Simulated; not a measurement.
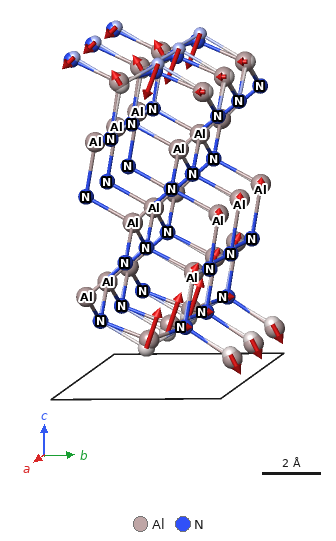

This is a relaxation of a slab of composition AlN (cut from the P6_3mc phase). The starting structure is drawn faded, the final one solid; red arrows show the displacements, 5 times their true length.

A ball-and-stick model of the 3 × 1 repeat of the cell, outlined in the plane, without the vacuum (origin shifted), seen slightly off an axis.

Case: (1 0 1) slab, atoms relaxed. The slab is the (1 0 1) face of AlN.

Method: DFT PBEsol, scalar-relativistic, plane waves, PAW. (plane-wave cutoff 420 eV; k-point mesh 9 × 5 × 1; occupations gaussian; smearing width 0.05 eV; no spin polarisation; dipole correction; atoms relaxed in a fixed cell; force threshold 0.02 eV/Å; at most 60 steps)

What did the optimiser do to the structure, and how much energy did it gain?

The energy falls by 0.772 eV per cell of the calculation in 5 accepted moves (6 points after the start). The largest force component goes from 2.2 to 0.013 eV/Å. The line search rejected the trial step at point 3 of the run, counted from 0. The atom that moves furthest relative to the layer's centre is an Al atom (0.31 Å at 19° to the normal (+c side)). Largest moves by element: Al 0.31 Å, N 0.28 Å. The lattice vectors keep their values. Some distances before and after: Al–N 1.891 → 2.033 Å, Al–N 1.904 → 1.818 Å, Al–N 1.891 → 1.970 Å, Al–N 1.904 → 1.979 Å. Bond angles that change, for instance: N–Al–N 110.8° → 98.8°, Al–N–Al 110.8° → 101.5°, N–Al–N 108.1° → 117.1°. The run took 7.2 min on 2 threads of Arm Neoverse V2, with other jobs on the host, peak memory 0.92 GiB.
